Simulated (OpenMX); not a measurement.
**A series of single points on TiCo**

System: TiCo (Pm-3m, 2 atoms in the cell).
Method: Kohn-Sham DFT of a periodic cell, PBE, OpenMX 2013 PBE set, spin-polarised (OpenMX 3.8.5).

The 7 runs differ only in the geometry, by an even scaling of the cell at fixed fractional positions. The structure derives from a Materials Project entry.

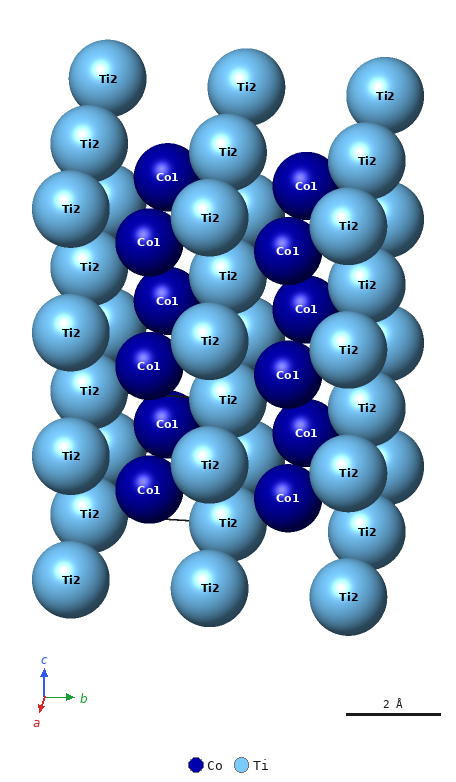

Figure 1. The structure of run 4 (spheres-only view of the cell of the calculation, repeated 2 × 2 × 3, seen at an oblique angle; atoms are numbered from 1 in the order of the input). An atom can appear more than once, as a periodic image.

### Input of run 4
```
System.CurrrentDirectory             ./
System.Name                          TiCo
DATA.PATH                            ./DFT_DATA13
level.of.stdout                      1
level.of.fileout                     1
Species.Number                       2
<Definition.of.Atomic.Species
  Co  Co6.0H-s3p2d2          Co_PBE13H
  Ti  Ti7.0-s3p2d2           Ti_PBE13
Definition.of.Atomic.Species>

Atoms.Number                         2
Atoms.SpeciesAndCoordinates.Unit     FRAC
<Atoms.SpeciesAndCoordinates
    1  Co    0.5000000000    0.5000000000    0.5000000000   9.500  7.500
    2  Ti    0.0000000000    0.0000000000    0.0000000000   6.500  5.500
Atoms.SpeciesAndCoordinates>

Atoms.UnitVectors.Unit               Ang
<Atoms.UnitVectors
     2.9861109900    0.0000000000    0.0000000000
     0.0000000000    2.9861109900    0.0000000000
     0.0000000000    0.0000000000    2.9861109900
Atoms.UnitVectors>

scf.XcType                           GGA-PBE
scf.SpinPolarization                 on
scf.ElectronicTemperature            580.226
scf.energycutoff                     500.0
scf.maxIter                          160
scf.EigenvalueSolver                 band
scf.Kgrid                            9 9 9
scf.Mixing.Type                      rmm-diisk
scf.Init.Mixing.Weight               0.01
scf.Min.Mixing.Weight                0.001
scf.Max.Mixing.Weight                0.2
scf.Mixing.History                   40
scf.Mixing.StartPulay                15
scf.criterion                        1.0e-8
scf.stress.tensor                    on
MD.Type                              nomd
```

Command:
```bash
openmx TiCo.dat -nt 1 > TiCo.std
```

Run 2 has the same physical settings and fractional positions; its lattice vectors (Å) are:
```
   2.945753    0.000000    0.000000
   0.000000    2.945753    0.000000
   0.000000    0.000000    2.945753
```

### Results, with one run withheld

| run | volume per atom (Å³) | free energy per atom, from the lowest run given (meV) |
| --- | --- | --- |
| 1 | 12.515 | 37.51 |
| 2 | 12.781 | ? |
| 3 | 13.047 | 6.34 |
| 4 | 13.313 | 0.12 |
| 5 | 13.580 | 0.00 |
| 6 | 13.846 | 5.89 |
| 7 | 14.112 | 16.13 |

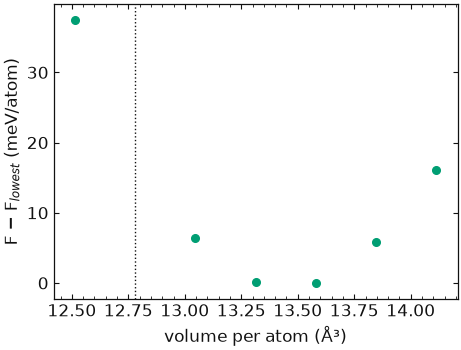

Figure 2. Free energy per atom of the runs given; the dotted line marks run 2.

Estimate the energy of run 2 from the others.

A cubic polynomial in V^(−2/3) (the Birch–Murnaghan form), fitted to the 6 runs given, misses them by at most 0.26 meV per atom. With x = V^(−2/3) − 0.17739 Å⁻², it reads F = −0.35025 + 588.96 x + 5.1999e+05 x² − 2.3031e+06 x³ (meV per atom). At run 2 it gives 18.49 meV per atom, and the run itself gives 18.35. The fit has its minimum at 13.449 Å³ per atom, where V d²F/dV² gives 173 GPa: the bulk modulus at this level, since symmetry fixes the shape and the positions.

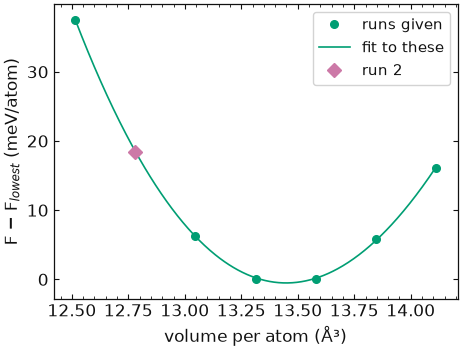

Figure 3. The fit and the withheld run.

### Some lines of the output (run 2)
```
[...]
  Cell_Volume =    172.498601299073 (Bohr^3)
        Total energy (Hartree) at MD = 1
   kloop=0
   kloop=1
   kloop=364
```

Notes: With a small basis of atomic orbitals these values can differ much from converged plane-wave results.

Cost: 7 timed runs behind this (PBE single point; inputs of 2 atoms) took 5.5 to 8.5 min of wall time each (median 6.9 min), on one thread of AMD EPYC 7R43 (Zen 3). The hosts were shared, so the times are rough.
